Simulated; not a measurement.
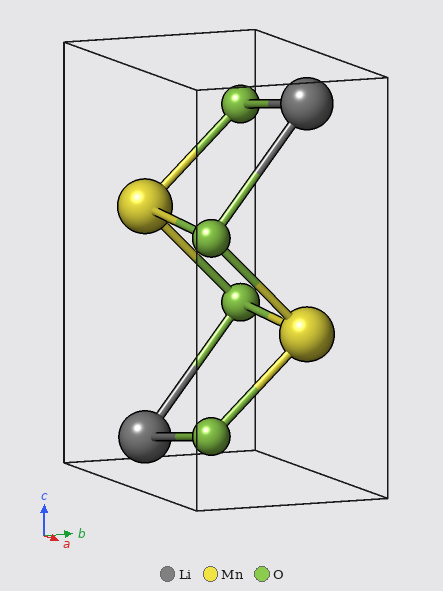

The image is a ball-and-stick drawing of a crystal, viewed slightly off an axis. Lines trace the edges of the simulation cell.

```
CELL_PARAMETERS angstrom
4.61897 0.00000 0.00000
0.00000 2.83233 0.00000
0.00000 0.00000 5.80336
ATOMIC_POSITIONS crystal
Li 0.25000 0.25000 0.08300
Li 0.75000 0.75000 0.91700
Mn 0.25000 0.25000 0.63100
Mn 0.75000 0.75000 0.36900
O 0.75000 0.25000 0.14100
O 0.25000 0.75000 0.85900
O 0.75000 0.25000 0.61200
O 0.25000 0.75000 0.38800
```

Electronic-structure method: DFT, PAW plane waves, PBE+U. Parameters: 420 eV cutoff, Brillouin-zone sampling on a 4×7×3 mesh, Gaussian smearing of 0.14 eV, U_eff = 6.51 eV on Mn d, collinear spins.

Question: Which sites are magnetic, and in what arrangement?

Answer: In the lowest state found: antiferromagnetic (within this cell). Site moments: 1 Mn +3.5 μB and 1 Mn −3.5 μB. The net spin moment of the whole cell is 0.0 μB.

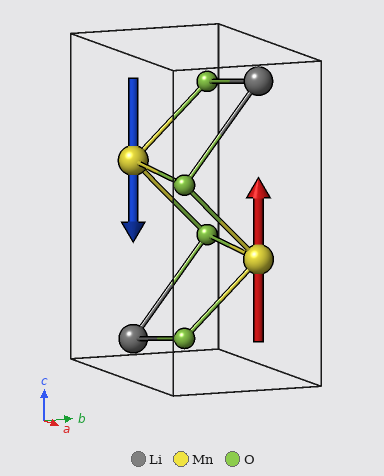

Arrows are the site magnetic moments above 0.25 μB (those induced on non-metal atoms are left out); longer means larger, and red and blue are up and down (without spin-orbit coupling the axis itself is arbitrary).

About the cell: it is a structure as deposited in the Crystallography Open Database, scaled to 102.9 % of the listed volume, and it is unrelaxed. It went into a calculation with the program.

At this level of theory the cell isn't at rest (compressed, at 8 GPa and force components up to 0.8 eV/Å), so its distances can differ from those at equilibrium, the more so the softer the solid, and its magnetic state may change on relaxation.

The run behind this (8 atoms in its input) took 2.2 min on one thread (processor not recorded). The program was a development build.
